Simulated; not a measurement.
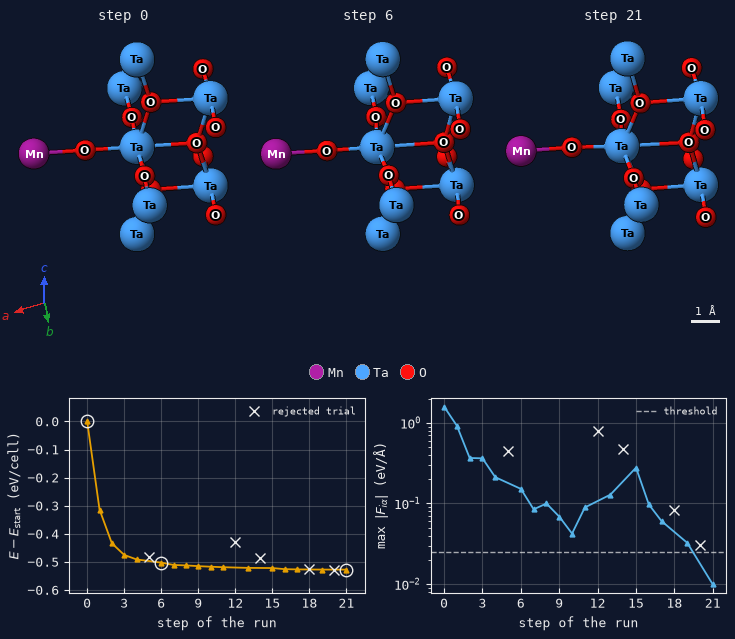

Frames of a relaxation of a defect cell of composition Ta7MnO20, marked on the history of the run. The picture is a ball-and-stick view of the atoms within 4.2 Å of the atom that moves most (axes of the conventional cell (2 times the calculation's cell)), seen from a free direction. Lengths and directions refer to the drawn axes.

Case: Mn on a Ta site (m), charge +0, atoms relaxed at the host's cell.

Level of theory: DFT PBEsol, scalar-relativistic, plane waves, PAW.

Input file:
```yaml
crystal:
  lattice:
    - [7.6787604984, 0.0, -0.0547782483]
    - [0.0, 7.7196492013, 0.0]
    - [-1.8645332644, -3.8598246007, 6.5173206419]
  atoms:
    - { symbol: Mn, position: [0.3231828415, 0.396077367, 0.792154734], spin: 4.0 }
    - { symbol: Ta, position: [0.3231828415, 0.896077367, 0.792154734] }
    - { symbol: Ta, position: [0.8231828415, 0.396077367, 0.792154734] }
    - { symbol: Ta, position: [0.8231828415, 0.896077367, 0.792154734] }
    - { symbol: Ta, position: [0.1768171585, 0.603922633, 0.207845266] }
    - { symbol: Ta, position: [0.1768171585, 0.103922633, 0.207845266] }
    - { symbol: Ta, position: [0.6768171585, 0.603922633, 0.207845266] }
    - { symbol: Ta, position: [0.6768171585, 0.103922633, 0.207845266] }
    - { symbol: O, position: [0.3252726008, 0.6495345274, 0.7990690548] }
    - { symbol: O, position: [0.3252726008, 0.1495345274, 0.7990690548] }
    - { symbol: O, position: [0.8252726008, 0.6495345274, 0.7990690548] }
    - { symbol: O, position: [0.8252726008, 0.1495345274, 0.7990690548] }
    - { symbol: O, position: [0.1747273992, 0.3504654726, 0.2009309452] }
    - { symbol: O, position: [0.1747273992, 0.8504654726, 0.2009309452] }
    - { symbol: O, position: [0.6747273992, 0.3504654726, 0.2009309452] }
    - { symbol: O, position: [0.6747273992, 0.8504654726, 0.2009309452] }
    - { symbol: O, position: [0.0927510074, 0.9351474114, 0.8702948228] }
    - { symbol: O, position: [0.0927510074, 0.4351474114, 0.8702948228] }
    - { symbol: O, position: [0.5927510074, 0.9351474114, 0.8702948228] }
    - { symbol: O, position: [0.5927510074, 0.4351474114, 0.8702948228] }
    - { symbol: O, position: [0.4072489926, 0.0648525886, 0.1297051772] }
    - { symbol: O, position: [0.4072489926, 0.5648525886, 0.1297051772] }
    - { symbol: O, position: [0.9072489926, 0.0648525886, 0.1297051772] }
    - { symbol: O, position: [0.9072489926, 0.5648525886, 0.1297051772] }
    - { symbol: O, position: [0.25, 0.75, 0.5] }
    - { symbol: O, position: [0.25, 0.25, 0.5] }
    - { symbol: O, position: [0.75, 0.75, 0.5] }
    - { symbol: O, position: [0.75, 0.25, 0.5] }
  host:
    lattice:
      - [3.8393802492, 0.0, -0.0273891241]
      - [0.0, 3.8598246007, 0.0]
      - [-1.8645332644, 0.0, 6.5173206419]
    atoms:
      - { symbol: Ta, position: [0.646365683, 0.0, 0.792154734] }
      - { symbol: Ta, position: [0.353634317, 0.0, 0.207845266] }
      - { symbol: O, position: [0.6505452015, 0.5, 0.7990690548] }
      - { symbol: O, position: [0.3494547985, 0.5, 0.2009309452] }
      - { symbol: O, position: [0.1855020149, 0.0, 0.8702948228] }
      - { symbol: O, position: [0.8144979851, 0.0, 0.1297051772] }
      - { symbol: O, position: [0.5, 0.0, 0.5] }
basis:
  ecutwfc: 420
  xc_grid: 2
kpoints:
  mp_grid: { grid: [2, 2, 2], shift: [0.0, 0.0, 0.0] }
hamiltonian:
  xc: pbesol
scf:
  occupations: { method: gaussian, width: 0.01 }
output:
  forces: true
  stress: false
  eigenvalues: true
  populations: true
  charged_corrections: { defect_position: [0.32318284, 0.39607737, 0.79215473] }
magnetization:
  spin_polarized: true
relax:
  adjacent_minimum: "off"
  f_tol: 0.025
  max_steps: 45
```

Run as
```bash
dft run input.yaml --threads 4 --pin off --max-ram 10240MiB --backend cpu --events-out ev --progress --plain --runs-dir out
```

Q: What happens along the run?

A: Over 16 accepted moves (21 points after the start) the energy falls by 0.527 eV per cell of the calculation. Largest force component: 1.6 eV/Å at the start, 0.0099 eV/Å at the end. The line search rejected the trial steps at points 5, 12, 14, 18, 20 of the run, counted from 0. The atom that moves furthest is Ta6 (0.19 Å along [1 0 1]). By element the largest moves are Ta 0.19 Å, O 0.18 Å, Mn 0.16 Å. The cell stays as it was. Among the contacts that change: Ta6–O17 2.195 → 2.466 Å, Ta4–Ta6 3.317 → 3.490 Å, Ta2–Ta6 3.315 → 3.452 Å, Ta2–O10 1.930 → 2.044 Å. Bond angles that change, for instance: O13–Ta6–O14 177.3° → 166.0°, O21–Ta6–O23 150.3° → 140.1°, O23–Ta6–O26 104.9° → 112.5°. From step 0 to 6: Ta6 moves most (0.18 Å), energy −0.502 eV per cell of the calculation. From step 6 to 21: O26 moves most (0.14 Å), energy −24.9 meV per cell of the calculation.

```json
{"step": "0", "E − E(0), meV/atom": "0.00", "largest force component, eV/Å": "1.5882", "note": ""}
{"step": "1", "E − E(0), meV/atom": "-11.20", "largest force component, eV/Å": "0.9202", "note": ""}
{"step": "2", "E − E(0), meV/atom": "-15.49", "largest force component, eV/Å": "0.3665", "note": ""}
{"step": "3", "E − E(0), meV/atom": "-16.96", "largest force component, eV/Å": "0.3629", "note": ""}
{"step": "4", "E − E(0), meV/atom": "-17.54", "largest force component, eV/Å": "0.2119", "note": ""}
{"step": "5", "E − E(0), meV/atom": "-17.28", "largest force component, eV/Å": "0.4443", "note": "rejected"}
{"step": "6", "E − E(0), meV/atom": "-17.94", "largest force component, eV/Å": "0.1517", "note": ""}
{"step": "7", "E − E(0), meV/atom": "-18.24", "largest force component, eV/Å": "0.0846", "note": ""}
{"step": "8", "E − E(0), meV/atom": "-18.30", "largest force component, eV/Å": "0.0999", "note": ""}
{"step": "9", "E − E(0), meV/atom": "-18.39", "largest force component, eV/Å": "0.0687", "note": ""}
{"step": "10", "E − E(0), meV/atom": "-18.46", "largest force component, eV/Å": "0.0423", "note": ""}
{"step": "11", "E − E(0), meV/atom": "-18.52", "largest force component, eV/Å": "0.0892", "note": ""}
{"step": "12", "E − E(0), meV/atom": "-15.30", "largest force component, eV/Å": "0.7849", "note": "rejected"}
{"step": "13", "E − E(0), meV/atom": "-18.61", "largest force component, eV/Å": "0.1288", "note": ""}
{"step": "14", "E − E(0), meV/atom": "-17.39", "largest force component, eV/Å": "0.4767", "note": "rejected"}
{"step": "15", "E − E(0), meV/atom": "-18.63", "largest force component, eV/Å": "0.2781", "note": ""}
{"step": "16", "E − E(0), meV/atom": "-18.77", "largest force component, eV/Å": "0.0972", "note": ""}
{"step": "17", "E − E(0), meV/atom": "-18.80", "largest force component, eV/Å": "0.0603", "note": ""}
{"step": "18", "E − E(0), meV/atom": "-18.79", "largest force component, eV/Å": "0.0824", "note": "rejected"}
{"step": "19", "E − E(0), meV/atom": "-18.83", "largest force component, eV/Å": "0.0325", "note": ""}
{"step": "20", "E − E(0), meV/atom": "-18.82", "largest force component, eV/Å": "0.0301", "note": "rejected"}
{"step": "21", "E − E(0), meV/atom": "-18.83", "largest force component, eV/Å": "0.0099", "note": ""}
```

Limits of the set-up: the periodic images lie only 7.7 Å apart, so the values are limited by the cell's size.

Run time: the PBEsol relaxation behind this (28 atoms in its input) took 7.4 min on 4 threads of Arm Neoverse V1, with a peak memory of 1.7 GiB. The machine was shared, and the program was a development build.
